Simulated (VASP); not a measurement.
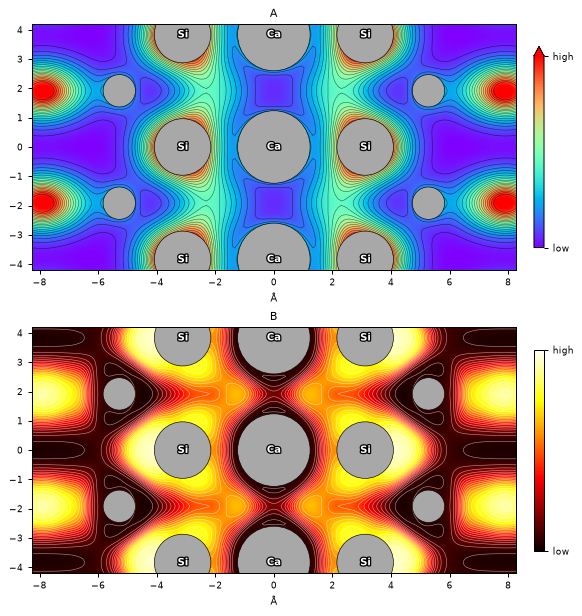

CaSi₂: 2 fields on the (11̄0) plane of the conventional cell, with unlabelled colour scales. Grey discs cover the atomic cores.

Space group R-3m; a structure from a database of computed crystals, not necessarily the ambient phase.

Theory: VASP 6.6.1, Kohn-Sham DFT of a periodic cell, PBE, VASP PAW PBE potentials, recommended.

Q: The panels show electron localisation function and valence pseudo-density in some order. Assign them.

A: Panel A: valence pseudo-density. Panel B: electron localisation function. From the grid: Ca–Si (3.12 Å): ρ is about 0.13 e/Å³ halfway; the ELF peaks at about 0.60 in the valence shell of Si, 1.0 Å from its nucleus, and is about 0.20 at the midpoint; no localised pair shows between them.

Run time: the PBE single point behind this (3 atoms in its input) needed 2.1 min of wall time on one MPI rank of Intel Xeon 6975P-C (Granite Rapids). Launch command: `mpirun -np 1 vasp_std > vasp.out`. The host was shared with other jobs, which can slow a run.
